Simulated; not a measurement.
## Electronic structure of SnO$_{2}$ in real space

Input file:

```
crystal:
  lattice:
    - [4.78800392, 0.0, 0.0]
    - [0.0, 4.86658192, 0.0]
    - [0.0, 0.0, 3.24089789]
  atoms:
    - { symbol: Sn, position: [0.5, 0.5, 0.5] }
    - { symbol: Sn, position: [0.0, 0.0, 0.0] }
    - { symbol: O, position: [0.29185501, 0.321042, 0.0] }
    - { symbol: O, position: [0.79185501, 0.178958, 0.5] }
    - { symbol: O, position: [0.20814499, 0.821042, 0.5] }
    - { symbol: O, position: [0.70814499, 0.678958, 0.0] }
basis:
  ecutwfc: 420
kpoints:
  mp_grid: { grid: [6, 6, 8] }
hamiltonian:
  xc: pbe
scf:
  occupations: { method: gaussian, width: 0.02 }
output:
  forces: true
  stress: true
  eigenvalues: true
  write_density: true
  write_potential: true
  elf: true
  volumetric_format: npy
relax:
  adjacent_minimum: "off"
  f_tol: 0.01
  max_steps: 80
  cell: { stress_tol: 0.05 }
```

Run with:

```sh
dft run input.yaml --threads 1 --pin off --max-ram 2560MiB --backend cpu --events-out ev --progress --plain --runs-dir out
```

Below, planes, directions and counts refer to the conventional cell (a = 4.83 Å, b = 4.83 Å, c = 3.24 Å, α = 90.00°, β = 90.00°, γ = 90.00°).

The fields are those of the run's last geometry, not of the input's.

Space group P4₂/mnm; a structure taken from a database or generated by program, which may or may not match a known phase.

All numbers below come from DFT PBE, scalar-relativistic, plane waves, PAW.

In a PAW calculation such maps are meaningful between the atoms, not at the nuclei.

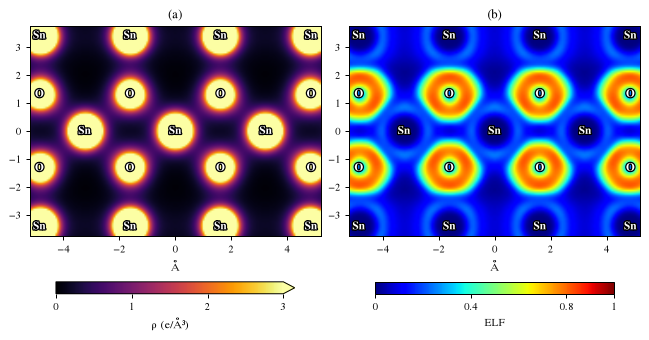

Figure 1. (a) valence electron density; (b) electron localisation function on the (11̄0) plane of the conventional cell.

Question: What do the fields say about this system?

Answer:
- The section cuts through Sn and O sites.
- Sn–O (2.09 Å): the density is about 0.63 e/Å³ at the midpoint; the ELF peaks at about 0.80 in the valence shell of O, 0.6 Å from its nucleus, and is about 0.25 at the midpoint (no localised pair shows between them).
- Between the atoms the lowest density in this plane is 0.04 e/Å³.

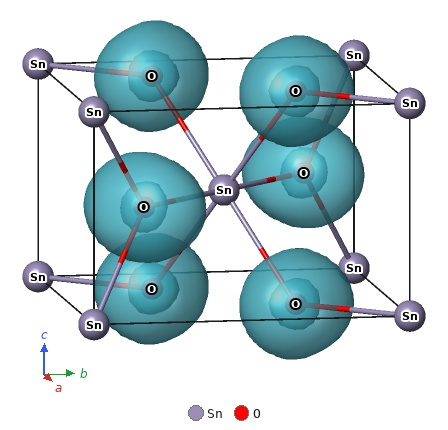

Figure 2. Isosurface of the ELF at 0.7 (cyan), seen slightly off an axis. Core shells and regions of very low density are left out. Sticks mark near contacts.

Question: What do the ELF domains correspond to?

Answer: The ELF exceeds this value in four regions wrapped around O (the valence shell of each), counted in one cell of 6 atoms. Any copies at cell faces, edges or corners count once.

Question: Does the calculation make it a metal, or give it a gap?

Answer: It is gapped, with a Kohn–Sham gap of 0.68 eV at the computed k-points, an upper bound to the gap of this method.

A run of the PBE cell relaxation behind this (6 atoms in its input) needed 82 s (wall time) on one thread of Arm Neoverse V2, with a peak memory of 0.44 GiB. The host was shared with other jobs. The program was a development build.
